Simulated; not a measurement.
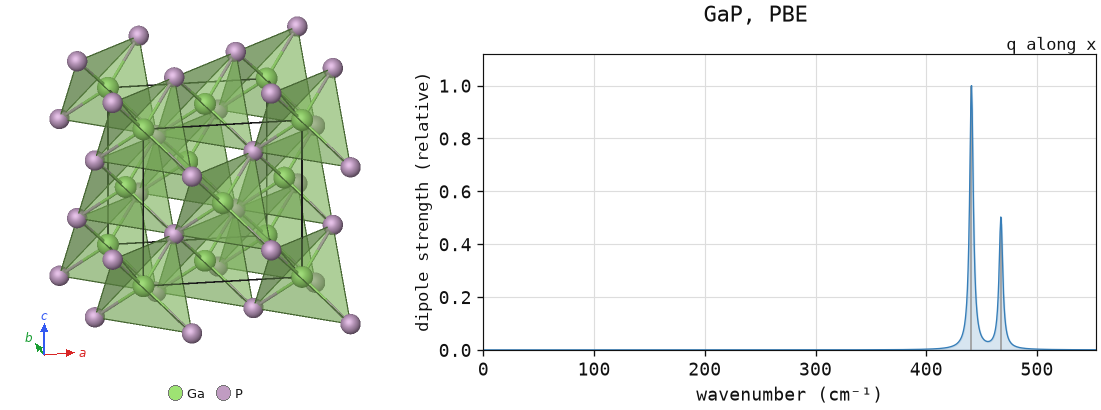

How it was computed, with an electronic-structure code: optical phonons of an insulator on the approach to the zone centre along x, y and z with the field of polar modes, imaginary frequencies are negative; plane waves with PAW datasets. Level: PBE, no spin polarisation.

- wave cutoff: 420 eV
- k mesh: 10×10×10
- occupations: fixed
- pressure: 25 GPa

Starting cell:
```
Ga P
1.0
     0.00000    2.57018    2.57018
     2.57018    0.00000    2.57018
     2.57018    2.57018    0.00000
Ga P
1 1
Direct
  0.00000 0.00000 0.00000
  0.75000 0.75000 0.75000
```

**Figure.** Polar optical modes, transverse and longitudinal, approaching the zone centre along x for GaP, space group F-43m (No. 216). Lines are broadened by Lorentzians of 4 cm⁻¹ full width; the spectrum is scaled to its strongest line. The conventional cell is drawn beside the plot.

The transverse (TO, twofold) lines lie at 440.8 and the longitudinal (LO) ones at 467.4 cm⁻¹, the same along x, y and z by the cubic symmetry.

Note: response not fully shown to be converged on the k mesh.

Time and hardware: the PBE phonon run behind this took 87 s of wall time on one thread of Arm Neoverse V1, with a peak memory of 0.59 GiB. Command: `dft run input.yaml --threads 1 --pin off --max-ram 3072MiB --backend cpu --events-out ev --progress --plain --runs-dir out`. The host was shared with other jobs. The program was a development build.
